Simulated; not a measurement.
```xyz
9
Lattice="5.0387 0.0000 0.0000 -2.5193 4.3636 0.0000 0.0000 0.0000 5.5249" Properties=species:S:1:pos:R:3 pbc="T T T"
Si    2.5193    0.0000    0.0000
Si    1.2597    2.1818    3.6833
Si   -1.2597    2.1818    1.8416
O    -0.9488    3.4569    0.9208
O     0.0000    1.8135    2.7624
O     1.5706    0.9068    4.6041
O     3.4681    0.9068    0.9208
O     2.5193    2.5501    2.7624
O     0.9488    3.4569    4.6041
```

Space group P6₄22; a cell that goes back to a database of computed crystals (as listed there, or changed since), not necessarily the ambient phase.

These are results of an electronic-structure code, Kohn-Sham DFT of a periodic cell, LDA, built-in PAW, not measurements.

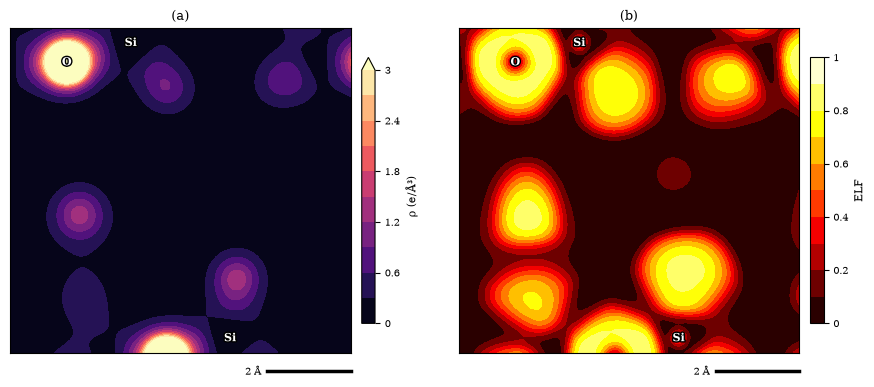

SiO2. (a) valence pseudo-density; (b) electron localisation function on the (111) plane of the conventional cell.

The density is the valence pseudo-density of a PAW calculation; it isn't the true density close to the nuclei.

Q: Read the bonding off the picture.

A: Atoms in the plane: Si and O.
Atoms just off the plane (Si, 0.4 Å away and O, 0.7 Å away) can leave unmarked features too.
Si–O (1.60 Å): ρ at the midpoint is about 1.3 e/Å³; the ELF peaks at about 0.85 between the atoms (a polar covalent bond).
Between the atoms the lowest density in this plane is 0.009 e/Å³.
The ELF also peaks beside O, away from the bonds: lone-pair regions.

The LDA cell relaxation behind this (9 atoms in its input) needed 21 s (wall time) on 4 threads of Arm Neoverse V1, with a peak memory of 0.42 GiB. Command: `dft run input.yaml --threads 4 --pin off --max-ram 11264MiB --backend cpu --events-out ev --progress --plain --runs-dir out`. The host was shared, so the time is rough. The program was a development build.
